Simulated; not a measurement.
Consider Sb2WO6.

Input file:

```
crystal:
  lattice:
    - [5.5329229615, 0.0, -0.0165973289]
    - [0.0, 4.9223389454, 0.0]
    - [-1.0655922322, 0.0, 9.1747646811]
  atoms:
    - { symbol: Sb, position: [0.612034656, 0.9533494719, 0.1688693028] }
    - { symbol: Sb, position: [0.1138301271, 0.5449854731, 0.1667121209] }
    - { symbol: Sb, position: [0.387965344, 0.4533494719, 0.8311306972] }
    - { symbol: Sb, position: [0.8861698729, 0.0449854731, 0.8332878791] }
    - { symbol: W, position: [0.7576440696, 0.5402034268, 0.5094300283] }
    - { symbol: W, position: [0.2423559304, 0.0402034268, 0.4905699717] }
    - { symbol: O, position: [0.4576533429, 0.287699471, 0.441184854] }
    - { symbol: O, position: [0.9580919596, 0.2170567502, 0.4390326745] }
    - { symbol: O, position: [0.0419080404, 0.7170567502, 0.5609673255] }
    - { symbol: O, position: [0.5423466571, 0.787699471, 0.558815146] }
    - { symbol: O, position: [0.7619281695, 0.3455758188, 0.685248349] }
    - { symbol: O, position: [0.7344599454, 0.6428929436, 0.3120856076] }
    - { symbol: O, position: [0.2655400546, 0.1428929436, 0.6879143924] }
    - { symbol: O, position: [0.2380718305, 0.8455758188, 0.314751651] }
    - { symbol: O, position: [0.387982191, 0.6861964578, 0.0614058953] }
    - { symbol: O, position: [0.891290252, 0.8209531868, 0.066302396] }
    - { symbol: O, position: [0.612017809, 0.1861964578, 0.9385941047] }
    - { symbol: O, position: [0.108709748, 0.3209531868, 0.933697604] }
kpoints:
  mp_grid: { grid: [4, 4, 2] }
  band_path:
    path:
      - [0.0, 0.0, 0.0]
      - [0.0, 0.5, 0.0]
      - [0.0, 0.5, 0.5]
      - [0.0, 0.0, 0.5]
      - [-0.5, 0.0, 0.5]
      - [-0.5, 0.5, 0.5]
      - [-0.5, 0.5, 0.0]
      - [-0.5, 0.0, 0.0]
    npoints: 1
hamiltonian:
  xc: pbe0
scf:
  occupations: { method: fixed }
  n_extra_bands: 8
output:
  forces: true
  stress: true
  eigenvalues: true
  write_density: true
  write_potential: true
  elf: true
  volumetric_format: npy
```

Below, planes, directions and counts refer to the conventional cell (a = 5.53 Å, b = 4.92 Å, c = 9.24 Å, α = 90.00°, β = 96.80°, γ = 90.00°).

Space group P2₁; a cell that goes back to a database of computed crystals (as listed there, or changed since), not necessarily the ambient phase; started from the database structure prototype, which need not be the ambient phase; not relaxed (largest force 0.4 eV/Å).

Theory: DFT, PBE0, plane waves, PAW.

### What can the converged valence pseudo-density and electron localisation function tell about the bonding?

Sb–O (1.99 Å): ρ at the midpoint is about 0.8 e/Å³; the ELF peaks at about 0.80 in the valence shell of O, 0.6 Å from its nucleus, and is about 0.30 at the midpoint.
W–O (1.88 Å): the density is about 1.2 e/Å³ at the midpoint; the ELF peaks at about 0.80 in the valence shell of O, 0.6 Å from its nucleus, and drops to about 0.25 between the two atoms.
Sb–O (2.08 Å): ρ at the midpoint is about 0.65 e/Å³; the ELF peaks at about 0.80 in the valence shell of O, 0.6 Å from its nucleus, and is about 0.25 at the midpoint: no shared electron pair shows on this line.

### Does the calculation give a band gap?

It is gapped, with a Kohn–Sham gap of 3.3 eV at the computed k-points (the band edges may lie off the mesh, which would make the gap smaller).

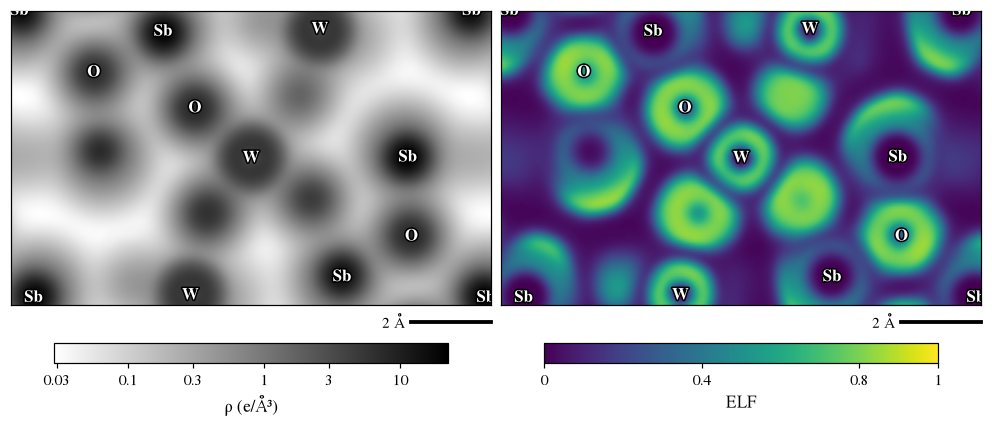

Computed valence pseudo-density and electron localisation function on the (111) plane of the conventional cell, in this order. Atoms just off the plane (Sb, 0.4 Å away and O, 0.3 Å away) can leave unmarked features too.

In a PAW calculation such maps are meaningful between the atoms, not at the nuclei.

The PBE0 single point behind this (18 atoms in its input) took 2.2 min on one NVIDIA H100 GPU, with 4 threads of AMD EPYC 7R13 (Zen 3). The host was shared, and the program was a development build.
